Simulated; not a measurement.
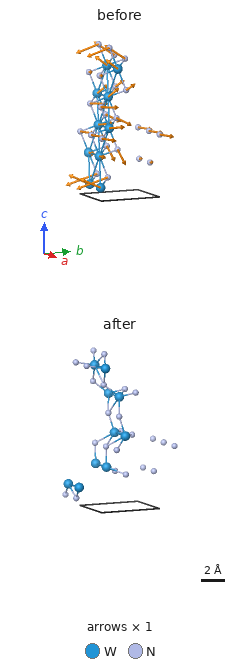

The structure of a slab of composition WN$_{2}$ (cut from the R-3m phase) before (top) and after (bottom) a relaxation, at one scale. The orange arrows give the displacements, at their true length.

Style: ball-and-stick. Shown: the 2 × 1 repeat of the cell, outlined in the plane, without the vacuum, slightly off an axis.

The slab is the (1 0 1) face of WN2.

Computed with an electronic-structure code, DFT PBE, scalar-relativistic, plane waves, PAW. (plane-wave cutoff 420 eV; k-point mesh 12 × 6 × 1; occupations gaussian; smearing width 0.05 eV; no spin polarisation; dipole correction; atoms relaxed in a fixed cell; force threshold 0.02 eV/Å; at most 60 steps)

### Summarise the run.

The run was cut off at its time limit before the relaxation converged, so the last structure is only a point on the way. The atom that moves furthest relative to the layer's centre is an N atom (3.04 Å at 72° to the normal (−c side)). By element the largest moves are N 3.04 Å, W 2.15 Å. The cell stays as it was. Near-neighbour distances that change, for instance: W–W 5.977 → 3.177 Å, N–W 2.029 → 3.814 Å, N–W 2.029 → 3.538 Å, N–W 2.029 → 3.369 Å. Near contacts open: N–W (2.03 → 3.37 Å), N–W (2.03 → 3.54 Å), N–W (2.03 → 3.81 Å). Among the angles between lasting bonds that change: W–N–W 96.1° → 133.7°, W–N–W 96.1° → 126.3°, W–N–W 96.1° → 124.0°. The energy falls by 7.264 eV per cell of the calculation in 28 geometry steps. The largest force component goes from 4.6 to 1.5 eV/Å. Cost: 32 min on 4 threads of Arm Neoverse V1 (shared host), peak memory 1.7 GiB.
